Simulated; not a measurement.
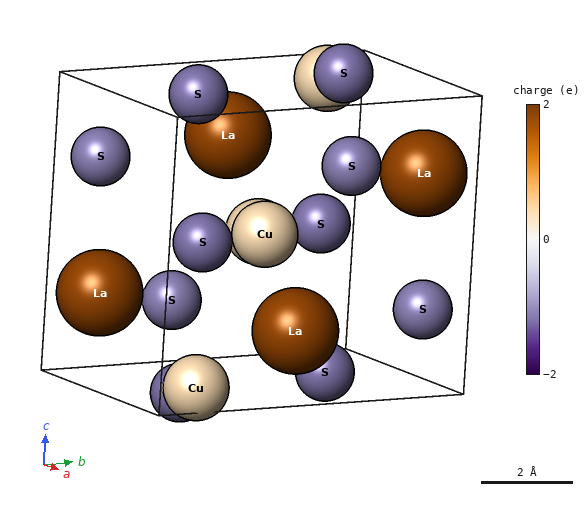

The structure above is drawn in spheres-only style and viewed slightly off an axis. Thin lines show the simulation cell, with boundary atoms drawn in all their periodic places. The atoms of this LaCuS$_{2}$ cell are coloured by their Bader charge.

Method: DFT, PAW plane waves, PBE; a basis cut at 420 eV, k-points on a 4×4×4 grid, Fermi-Dirac smearing of 0.1 eV, no spin polarisation.

Question: Describe the charge distribution among the elements.

Answer: Most positive: La; most negative: S. Charges: about La +1.8 e; Cu +0.4 e; S -1.2 to -1.1 e.

The model is a structure as deposited in the Crystallography Open Database, scaled to 99.5 % of the listed volume; its atoms and cell weren't optimised. It went into a calculation with the program.

Run time: the run behind this (16 atoms in its input) took 4.5 min of wall time on one thread (processor not recorded). The program was a development build.
